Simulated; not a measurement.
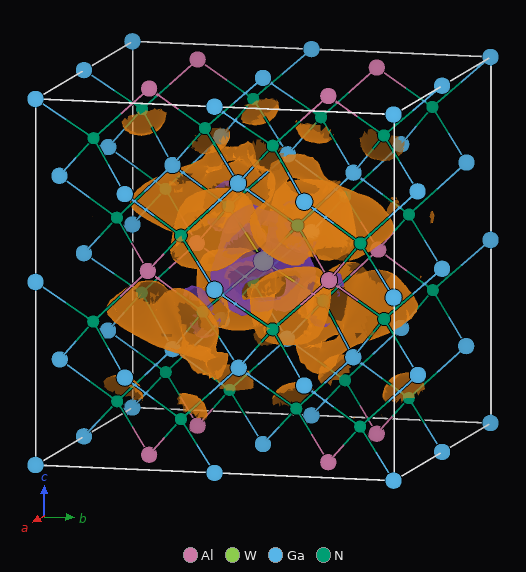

Figure 1: W on a gallium site in AlGa3N4 (64-site supercell, charge +1 at the neutral defect's positions). Change of density from the neutral defect, for each electron removed, positive where density is lost: orange surfaces at +0.003 and purple ones at −0.003 1/Å³, in the supercell (defect at the centre) seen slightly off an axis (the regions close to the nuclei are left out). Cores are masked to 0.8 Å (Al), 1.0 Å (W), 0.8 Å (Ga) and 0.6 Å (N).

Host space group P-43m; k mesh 2×2×2, Gaussian smearing of 0.05 eV; spin-polarised; the charge is compensated by a uniform background, with no correction for the cell's size. The host cell comes from a database of computed structures, not from a measurement. Periodic copies of the defect are only 8.9 Å apart, so its states may overlap. The defect started at one place with small seeded moments; other sites and spin states weren't tried.

Theory: DFT PBE, scalar-relativistic, plane waves, PAW.

Core electrons are frozen (PAW), so the fields are smoothed inside the atomic spheres.

Where does the charge come from or go?

The map is the change of the whole density, so it holds the host's screening as well as the carrier: about 15 % of it stands above the even share that like atoms far from the site hold, and about 20 % lies on the five atoms within 2.1 Å of the site, out of 64. The largest shares are on the W atom at the site (under 10 %).
Shares are sums over atomic cells sized by the Bader volumes.
The moment goes from 2.4 to 2.0 μB; a value that isn't whole means levels partly filled under the smearing.
The neutral cell has no gap at its Fermi level: its highest electrons sit in a partly filled band, so moments needn't be whole; PBE's narrow gaps, its spreading of carriers and the small cell can add to this.

Timing: 4 timed runs behind this (inputs of 64 atoms) took 15 s to 7.1 min of wall time each, on 8 threads of Arm Neoverse N1. Launch command: `dft run input.yaml --threads 8 --pin off --max-ram 16384MiB --backend cpu --events-out ev --progress --plain --runs-dir out`. The machines were shared, and the program was a development build.
